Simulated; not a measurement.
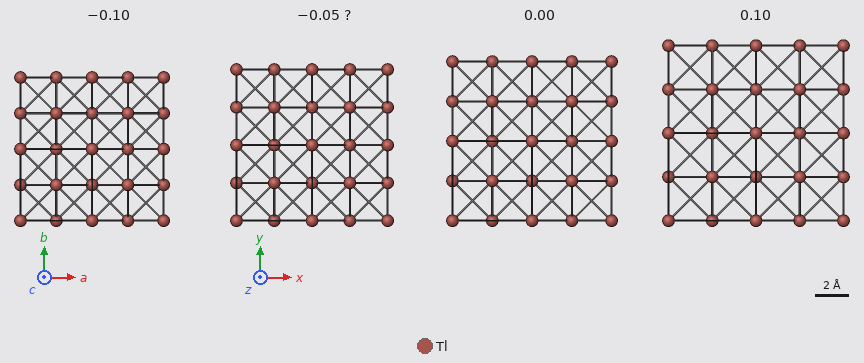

A scan of crystalline Tl (Fm-3m): the cell is strained equally along x and y, with the atoms kept at their fractional coordinates. x, y and z are the Cartesian axes of the input. A ball-and-stick model of the conventional cell (4 times the calculation's cell), repeated 2 × 2 × 1 with one cell outlined, seen along the c axis. Lengths and directions refer to the drawn axes.

All numbers below come from an electronic-structure code, DFT PBE+D3(BJ), scalar-relativistic, plane waves, PAW. (plane-wave cutoff 420 eV; k-point mesh 16 × 16 × 16; occupations gaussian; smearing width 0.15 eV; no spin polarisation). Energies (free energies at the smearing named) are counted from the cell as listed in its source, which wasn't relaxed.

```tsv
strain	E − E(ref) (meV/atom)
−0.1000	134.9
−0.0750	60.9
−0.0500	?
−0.0250	0.1
0.0000	0.0
0.0250	13.3
0.0500	37.1
0.0750	68.5
0.0875	86.4
0.1000	105.2
```

> Estimate the missing energy from the other rows, and compare with the calculation.

A straight line between the two neighbours gives 30.5 meV/atom. A cubic through the four nearest rows (−0.1000, −0.0750, −0.0250, 0.0000) gives, with Lagrange weights, (−0.1667)(134.9) + (0.6667)(60.9) + (0.6667)(0.1) + (−0.1667)(0.0) = 18.2 meV/atom. The calculation gives 18.2 meV/atom, so the cubic is right to the digits shown and the straight line 12.3 meV/atom too high, as the curve bends upwards here.

The whole profile:

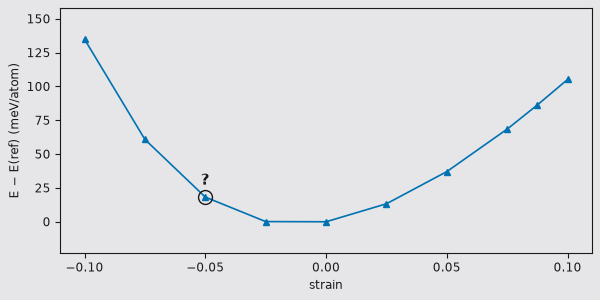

Time and hardware: 10 of the runs behind this (PBE+D3(BJ) single point) took 1.2 to 3.3 s of wall time each (median 2.9 s), on one thread (processor not recorded). The program was a development build.
